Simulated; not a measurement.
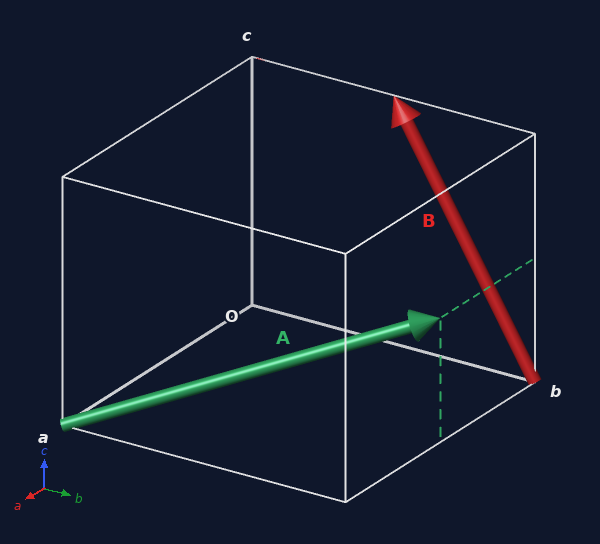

Each arrow starts at a corner of the unit cell and ends on its surface; where a tip isn't a corner, dashed lines run from it parallel to the axes. Crystal: H, the input geometry of an electronic-structure calculation (not necessarily at equilibrium). All values are computed from the atomic coordinates in the standard setting (tolerance 0.002 Å).

a = 5.247 Å, b = 5.134 Å, c = 4.142 Å, α = 90.00°, β = 90.00°, γ = 90.00°.

**Which lattice directions are drawn?**

Arrow A runs from (1, 0, 0) to (1/2, 1, 1/2), so [−1 2 1]; Arrow B runs from (0, 1, 0) to (0, 1/2, 1), so [0 −1 2].

**How long is the vector ua + vb + wc in each case, and what angles do the directions make?**

A 12.252 Å; B 9.745 Å. A–B: 98.9°.

**In No. 64, Cmce, how many directions are equivalent to A (Laue class mmm, both senses counted)?**

8.

Timing: the PBE single point behind this (4 atoms in its input) took 0.27 s on 2 threads (processor not recorded). The program was a development build.
